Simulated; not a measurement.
## Mending a single-point calculation on Ta

System: Ta (I4/mmm, 1 atom in the cell).
Method of the first run: DFT, PBE, plane waves, PAW, no spin polarisation.

The structure derives from an entry of the Crystallography Open Database. Some settings of this run were made unusual or wrong on purpose. Text and figures count atoms from 1; the logs count them from 0 in places.

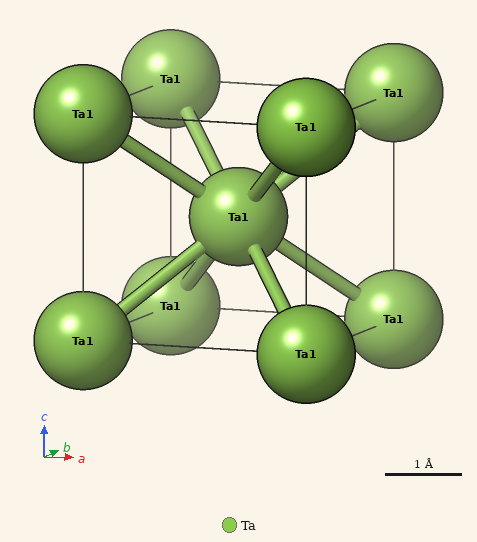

Figure 1. The structure as given in the input (ball-and-stick view of the cell 2 times as large as that of the calculation, set on its symmetry axes, seen slightly off an axis; atoms are numbered from 1 in the order of the input). An atom can appear more than once, as a periodic image. Near neighbours in the periodic cell (some may lie outside the picture): Ta has 8 Ta at 2.72 Å.

### Input, the first run
```yaml
crystal:
  lattice:
    - [-1.5930190273, 1.5930190273, 1.5266432345]
    - [1.5930190273, -1.5930190273, 1.5266432345]
    - [1.5930190273, 1.5930190273, -1.5266432345]
  atoms:
    - { symbol: Ta, position: [0.0, 0.0, 0.0] }
basis:
  ecutwfc: 420
kpoints:
  mp_grid: { grid: [1, 1, 1] }
hamiltonian:
  xc: pbe
scf:
  occupations: { method: gaussian, width: 0.15 }
  max_iter: 100
output:
  forces: true
  eigenvalues: true
  stress: true
```

Launched with:
```bash
dft run input.yaml --threads 2 --pin off --max-ram 5120MiB --backend cpu --events-out ev --progress --plain --runs-dir out
```

Hardware: 2 threads of Intel Xeon @ 2.50GHz (Skylake/Cascade Lake), 189 GiB of memory available, shared host.

### Output, shortened to warnings, some set-up lines, iterations and results (the first run)
```
Basis set: ecut = 420 eV, 321 PW (Γ), exchange–correlation on 40×40×40 points (8 copies of the dense FFT grid, shifted against one another)
Symmetry: 16 space group operations
k-points: 1
Initial density: superposition of atomic densities (neutral atoms: chi_scale 0, normalization atom), corrected by the library's trained network
[...]
SCF iter   1: F=—  HF=-9930.902680 eV  |F-HF|=—  |Δ(HF+E_count)|=         —  Δρ=1.48e-1  dr2=1.91e0  ethr=1.77e-3  ⟨swp⟩=5.0  Hψ=57  notcnv=0
SCF iter   2: F=—  HF=-9930.272845 eV  |F-HF|=—  |Δ(HF+E_count)|=   6.30e-1  Δρ=6.70e-2  dr2=3.49e-1  ethr=1.77e-3  ⟨swp⟩=2.0  Hψ=28  notcnv=0
SCF iter   3: F=—  HF=-9930.194084 eV  |F-HF|=—  |Δ(HF+E_count)|=   7.88e-2  Δρ=5.73e-3  dr2=2.46e-3  ethr=1.77e-3  ⟨swp⟩=2.0  Hψ=17  notcnv=0
SCF iter   4: F=—  HF=-9930.194179 eV  |F-HF|=—  |Δ(HF+E_count)|=   9.55e-5  Δρ=7.02e-4  dr2=3.57e-5  ethr=1.89e-5  ⟨swp⟩=2.0  Hψ=16  notcnv=0
SCF iter   5: F=—  HF=-9930.194198 eV  |F-HF|=—  |Δ(HF+E_count)|=   1.87e-5  Δρ=1.20e-4  dr2=5.24e-7  ethr=2.74e-7  ⟨swp⟩=1.0  Hψ=11  notcnv=0
SCF iter   6: F=-9930.194199 eV  HF=-9930.194199 eV  |F-HF|=4.24e-10  |Δ(HF+E_count)|=   5.42e-7  Δρ=8.09e-6  dr2=3.56e-9  ethr=7.69e-10  ⟨swp⟩=5.0  Hψ=63  notcnv=0
SCF 1 converged in 6 iterations: F = -9930.194199 eV  dr2 = 3.56e-9
SCF converged after 6 iterations
Free energy (F): -9930.194199 eV
Harris-Foulkes:  -9930.194199 eV  (|F-HF|=4.24e-10)
Internal energy: -9930.051562 eV  (E = F + TS)
E sigma→0 (E₀):  -9930.122880 eV
Entropy (-TS):   -0.142637 eV (-142.637 meV/atom)
Fermi energy:    23.685512 eV
--- Per-component energies (eV) ---
  E_band       = -38.889085
  E_kinetic    = 379.700413
  E_local      = -483.087960  (includes V_loc(G=0)·N_el)
  E_nonlocal   = 22.561012
  E_hartree    = 182.280828
  E_xc         = -222.806235
  E_vxc        = -209.566559  (∫ρ·V_xc dr)
  E_paw        = -8399.051125  (= ΣΔE_a)
  E_vpaw       = -113.057600  (= ΣTr[D̂ρ^β])
  E_aug_tail   = 0.000161  (compensation charges beyond the density's cutoff)
  E_ewald      = -1409.648655
  E_smearing   = -0.142637  (= −TS)
  E_closure    = -0.000000  (closes the sum)
  Σ components = -9930.194199   (vs F -9930.194199, Δ=0.00e0)
--- Forces (eV/Å), atoms counted from 1 ---
  atom   1  Ta     0.00000000    -0.00000000     0.00000000
  max |Σ_I F_I| component: 1.03e-25 eV/Å
--- Stress (GPa, compression-positive) ---
      275.499000      -0.000000       0.000000
       -0.000000     275.499000       0.000000
        0.000000       0.000000      84.609080
  P = ⅓ Tr σ = 211.8690 GPa (2118.690 kbar)
```

**Diagnose this run and give a change of the input that cures it.**

The input was spoiled on purpose: one k-point for a small cell (`kpoints.mp_grid.grid`). One point cannot sample the zone of a small cell. The program still converged; that alone doesn't make its numbers results for the intended system.

A run of the same system that converges differs from this input as follows (lines with − go, lines with + come):
```diff
-  mp_grid: { grid: [1, 1, 1] }
+  mp_grid: { grid: [26, 26, 26] }
-  max_iter: 100
```

### Output, shortened to warnings, some set-up lines, iterations and results (the second run)
```
Basis set: ecut = 420 eV, 321 PW (Γ), exchange–correlation on 40×40×40 points (8 copies of the dense FFT grid, shifted against one another)
Symmetry: 16 space group operations
k-points: 1330 of 17576
Initial density: superposition of atomic densities (neutral atoms: chi_scale 0, normalization atom), corrected by the library's trained network
[...]
SCF iter   1: F=—  HF=-9931.912984 eV  |F-HF|=—  |Δ(HF+E_count)|=         —  Δρ=4.00e-3  dr2=1.74e-3  ethr=1.77e-3  ⟨swp⟩=5.1  Hψ=80345  notcnv=0
SCF iter   2: F=—  HF=-9931.911998 eV  |F-HF|=—  |Δ(HF+E_count)|=   9.86e-4  Δρ=1.39e-3  dr2=1.14e-4  ethr=1.34e-5  ⟨swp⟩=2.0  Hψ=29610  notcnv=0
SCF iter   3: F=—  HF=-9931.911995 eV  |F-HF|=—  |Δ(HF+E_count)|=   2.74e-6  Δρ=3.35e-4  dr2=3.16e-6  ethr=8.80e-7  ⟨swp⟩=2.4  Hψ=19737  notcnv=0
SCF iter   4: F=—  HF=-9931.911997 eV  |F-HF|=—  |Δ(HF+E_count)|=   2.08e-6  Δρ=2.75e-5  dr2=4.11e-8  ethr=2.43e-8  ⟨swp⟩=2.5  Hψ=22644  notcnv=0
SCF iter   5: F=-9931.911997 eV  HF=-9931.911997 eV  |F-HF|=7.49e-10  |Δ(HF+E_count)|=   1.54e-8  Δρ=5.02e-6  dr2=1.29e-9  ethr=3.16e-10  ⟨swp⟩=2.3  Hψ=23297  notcnv=0
SCF iter   6: F=-9931.911997 eV  HF=-9931.911997 eV  |F-HF|=0.00e0  |Δ(HF+E_count)|=  8.29e-10  Δρ=3.68e-7  dr2=5.78e-12  ethr=9.94e-12  ⟨swp⟩=1.7  Hψ=46818  notcnv=0
SCF 1 converged in 6 iterations: F = -9931.911997 eV  dr2 = 5.78e-12
SCF converged after 6 iterations
Free energy (F): -9931.911997 eV
Harris-Foulkes:  -9931.911997 eV  (|F-HF|=0.00e0)
Internal energy: -9931.899193 eV  (E = F + TS)
E sigma→0 (E₀):  -9931.905595 eV
Entropy (-TS):   -0.012804 eV (-12.804 meV/atom)
Fermi energy:    22.057706 eV
--- Per-component energies (eV) ---
  E_band       = -57.892351
  E_kinetic    = 372.602605
  E_local      = -460.625016  (includes V_loc(G=0)·N_el)
  E_nonlocal   = 16.954941
  E_hartree    = 167.330353
  E_xc         = -220.663632
  E_vxc        = -206.992843  (∫ρ·V_xc dr)
  E_paw        = -8397.849942  (= ΣΔE_a)
  E_vpaw       = -114.492905  (= ΣTr[D̂ρ^β])
  E_aug_tail   = 0.000152  (compensation charges beyond the density's cutoff)
  E_ewald      = -1409.648655
  E_smearing   = -0.012804  (= −TS)
  E_closure    = 0.000000  (closes the sum)
  Σ components = -9931.911997   (vs F -9931.911997, Δ=0.00e0)
--- Forces (eV/Å), atoms counted from 1 ---
  atom   1  Ta    -0.00000000     0.00000000    -0.00000000
  max |Σ_I F_I| component: 3.70e-32 eV/Å
--- Stress (GPa, compression-positive) ---
       41.628055       0.000000       0.000000
        0.000000      41.628055       0.000000
        0.000000       0.000000      48.676721
  P = ⅓ Tr σ = 43.9776 GPa (439.776 kbar)
```

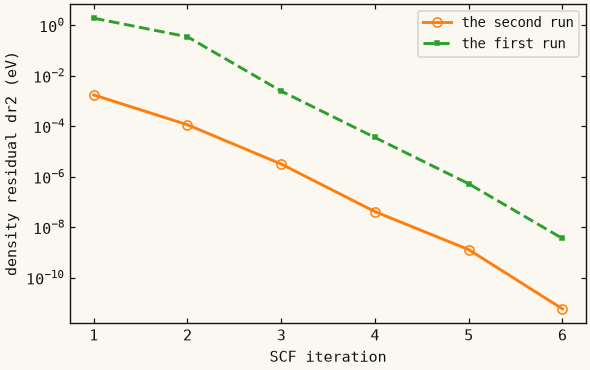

Figure 2. Convergence of the two runs: density residual dr2 against the SCF iteration. The second run takes 6 iterations in all, and the first run takes 6.

### The two runs side by side

| quantity | the first run | the second run |
| --- | --- | --- |
| outcome | converged | converged |
| free energy per atom (eV) | −9930.1942 | −9931.9120 |
| energy per atom, smearing taken to zero (eV) | −9930.1229 | −9931.9056 |
| gap on the mesh (eV) | 0.00 | 0.00 |
| pressure (GPa) | 211.87 | 43.98 |
| largest force (eV/Å) | 0.000 | 0.000 |
| SCF iterations | 6 | 6 |
| irreducible k-points | 1 | 1330 |
| plane waves at Γ | 321 | 321 |
| wall time (shared host) | 0.7 s | 13 s |

The free energy of the second run is 1717.8 meV per atom lower, which comes mainly from the change of mesh; a solver setting shouldn't move a converged energy. The pressure goes from 211.87 to 43.98 GPa. The number of SCF iterations is the same. The irreducible k-points go from 1 to 1330.

Notes on the second run: Spin–orbit coupling is left out, which matters for Ta. The cell is under a pressure of 44 GPa at this level, so it is not at its volume of zero pressure.
